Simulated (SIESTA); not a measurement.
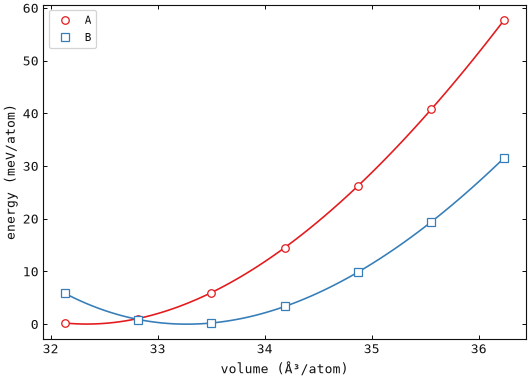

The figure compares two calculations of the energy against volume, each curve from its own zero. The first is for TlBiTe₂, space group R-3m (No. 166).

The cell holds 4 atoms.

Method: DFT in numerical atomic orbitals with pseudopotentials, no spin polarisation; energies at scaled volumes of the given cell, shape and fractions fixed, counted from the fit's minimum, third-order Birch-Murnaghan fit (SIESTA 5.4.2). Level: LDA.

```csv
setting,value
k mesh,7×7×7
occupations,Fermi–Dirac
smearing width,0.05 eV
potentials,"PseudoDojo 0.4 standard, converted to PSML, two zetas on semicore shells"
program settings,"basis DZP, mesh cutoff 500 Ry"
```

In the second, the level changes from LDA to PBEsol.

> Which of A and B is the second calculation, and what did the change do?

B. The equilibrium volume rises from 32.34 to 33.27 Å³/atom (+2.9 %) and the bulk modulus falls from 48.9 to 45.0 GPa (−8.0 %).

For both, limits of the calculation: mulliken charges of long orbitals; spin-orbit coupling left out, heavy elements; shape and atomic fractions are frozen while scaling, which makes layered, chain and framework solids too stiff.

V0 and the bulk modulus come from third-order Birch–Murnaghan fits.

Wall time of the runs with 4 atoms in the input, where recorded: LDA single point (6 runs), 3 to 3.6 min each; PBEsol single point (7 runs), 3.1 to 4 min each; LDA equation of state, 24 min; PBEsol equation of state, 25 min. They ran on one thread of Arm Neoverse V2. The times give a sense of scale, and aren't a controlled comparison. The hosts were shared with other jobs, which can slow a run.
